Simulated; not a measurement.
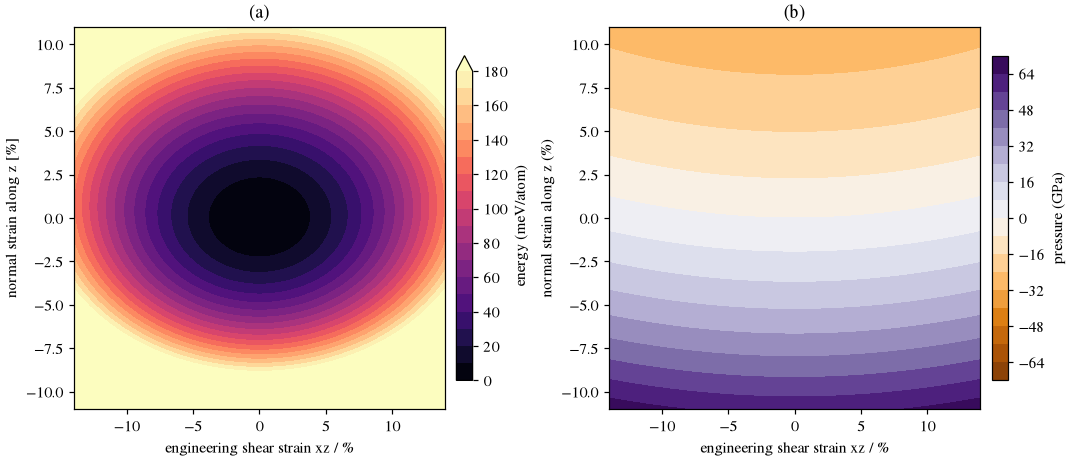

BN (P4_2/mnm, No. 136; 8 atoms in the cell). The energy is mapped over two homogeneous strains (x along [1 0 0], y along [0 1 0], z along [0 0 1] of the conventional cell). The first coordinate is: engineering shear strain xz; the second: normal strain along z. Nothing is relaxed (fractional coordinates fixed). The grid has 9 × 9 points; 45 points were computed and 36 follow by symmetry. Points are written as (first, second). Energies: meV/atom, counted from the lowest grid point. Level of theory: DFT PBE, scalar-relativistic, plane waves, PAW. Settings: cutoff 520 eV, k-mesh 6×6×10 in the order of the run's cell vectors, gaussian smearing 0.05 eV, no spin polarisation.

Panel (a) is the energy and panel (b) the computed pressure on the same grid.

Drawn: filled contours, one colour for all values above the top of the scale. Between grid points the surface is interpolated.

Q: How does the pressure vary over the map, and what is it at the lowest grid point?

A: It runs from −29 GPa at (0.0 %, 11.00 %) to 69 GPa at (−14.0 %, −11.00 %). At the lowest grid point, (0.0 %, 0.00 %), it is 0 GPa.

```tsv
normal strain along z ↓, engineering shear strain xz →	−14.0	−10.5	−7.0	−3.5	0.0	3.5	7.0	10.5	14.0
11.00	−26	−28	−29	−29	−29	−29	−29	−28	−26
8.25	−21	−22	−23	−24	−24	−24	−23	−22	−21
5.50	−14	−15	−17	−17	−18	−17	−17	−15	−14
2.75	−5	−7	−9	−9	−10	−9	−9	−7	−5
0.00	5	3	1	0	0	0	1	3	5
−2.75	17	15	13	12	12	12	13	15	17
−5.50	31	29	27	26	25	26	27	29	31
−8.25	49	46	43	42	42	42	43	46	49
−11.00	69	66	63	62	61	62	63	66	69
```

PAW datasets: the set soft_1.

Timing: the run behind this (8 atoms in its input) took 8.7 min on 2 threads of Arm Neoverse N1. Command: `dft run input.yaml --threads 2 --pin off --max-ram 4096MiB --backend cpu --events-out ev --progress --plain --runs-dir out`. The host was shared, so the time is rough. The program was a development build.
